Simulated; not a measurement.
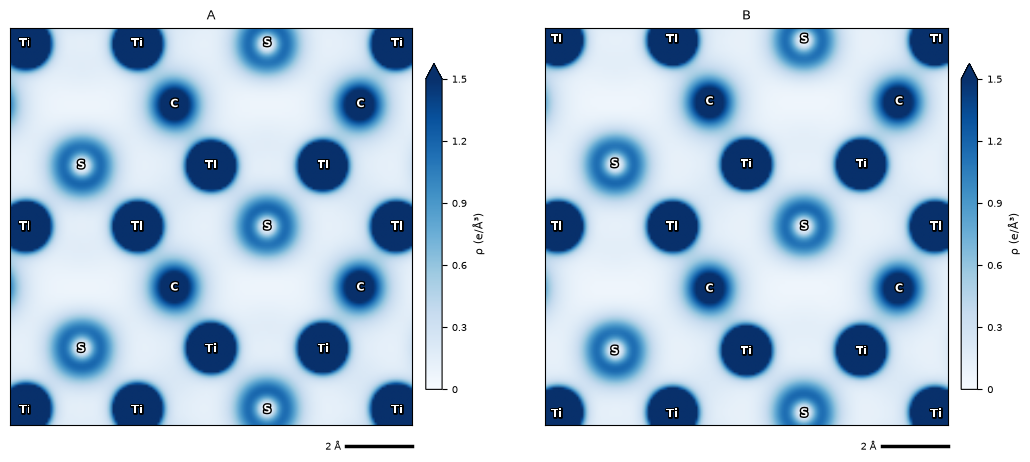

Ti2CS. The valence pseudo-density of two cells that differ in size, on the (110) plane of each (indices in the axes of the calculation cell), at one length scale and on one colour scale; one has 12.5 and the other 13.3 Å³ an atom.

Level of theory: DFT PBE, scalar-relativistic, plane waves, PAW.

Core electrons are frozen (PAW), and the valence fields are smoothed inside the atomic spheres.

Q: Which is the denser cell? Describe the effect of the change.

A: Panel A is the smaller cell, by 6 % in volume. From the larger cell to the smaller, Ti–Ti goes from 2.93 to 2.90 Å, and the density at its midpoint from 0.21 to 0.22 e/Å³; Ti–S goes from 2.57 to 2.51 Å, and the density at its midpoint from 0.33 to 0.37 e/Å³; Ti–C goes from 2.20 to 2.16 Å, and the density at its midpoint from 0.47 to 0.5 e/Å³; the pressure goes from −9 to 0.0 GPa.

Wall time of the runs with 8 atoms in the input: PBE fixed-volume relaxation, 38 s; PBE cell relaxation, 44 s. They ran on 2 threads of Arm Neoverse V2. The times give a sense of scale, and aren't a controlled comparison. The hosts were shared with other jobs. The program was a development build.
